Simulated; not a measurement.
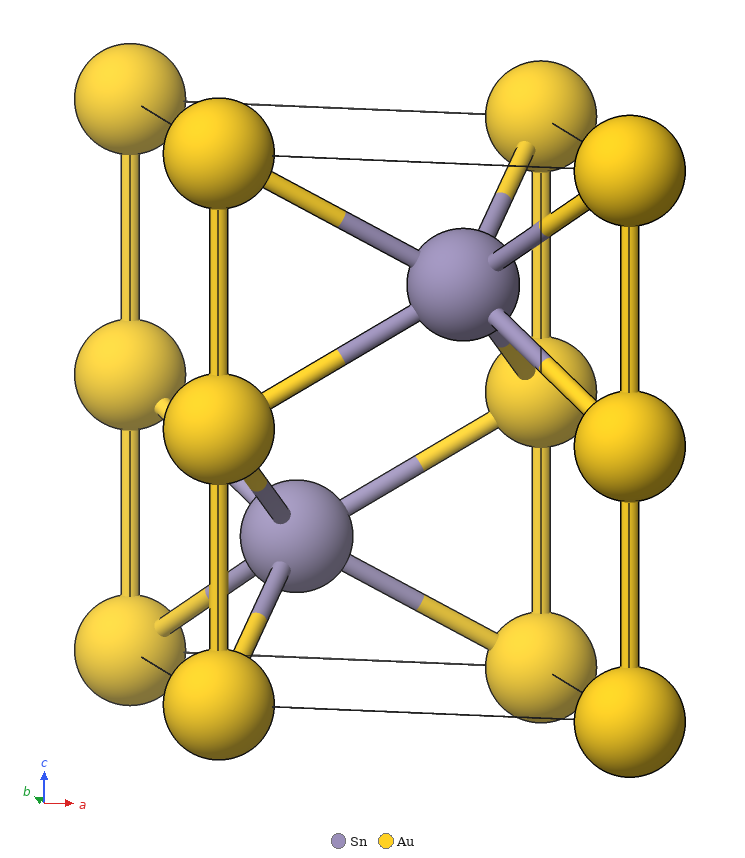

Shown here is a ball-and-stick view of the crystal, taken slightly off an axis. Lines trace the edges of the conventional unit cell.

SnAu, nickel arsenide (NiAs) type, space group P6_3/mmc (No. 194), a = 4.414 Å, b = 4.414 Å, c = 5.670 Å, α = 90.00°, β = 90.00°, γ = 120.00°. Its origin is a structure as deposited in the Crystallography Open Database. Earlier steps of the study may have refined or changed the cell and positions. The program was used for an electronic-structure calculation on it.

This one geometry was computed with an electronic-structure code (DFT, plane waves, PAW) at four levels of theory: PBE with spin-orbit coupling, r2SCAN, PBE and LDA.

Which level gives the highest pressure at this volume, and what does that say about its equilibrium volume?

Highest: PBE (0.0 GPa), which points to the largest equilibrium volume. Lowest, with the smallest volume: LDA (-6.7 GPa). Levels within 0.5 GPa of each other can't be told apart.

How does the band gap change with the level of theory?

All levels give a metal.

Collect the results in a table.

| level | cutoff (eV) | k-mesh of the run's cell | gap (eV) | pressure (GPa) |
| --- | --- | --- | --- | --- |
| PBE with spin-orbit coupling | 420 | 12×12×8 | metal | -0.8 |
| r2SCAN | 500 | 12×12×8 | metal | -2.9 |
| PBE | 420 | 12×12×8 | metal | 0.0 |
| LDA | 420 | 12×12×8 | metal | -6.7 |

Gaps are taken on the k-mesh, the band path or extra points of each run.

Wall times with 4 atoms in the input: PBE single point, 88 s; LDA single point, 1.7 min; r2SCAN single point, 2.5 min; PBE single point with spin-orbit coupling, 4.6 min. They ran on one thread of AMD EPYC 7R43 (Zen 3). The times give a sense of scale, and aren't a controlled comparison. The hosts were shared, so the times are rough. The program was a development build.
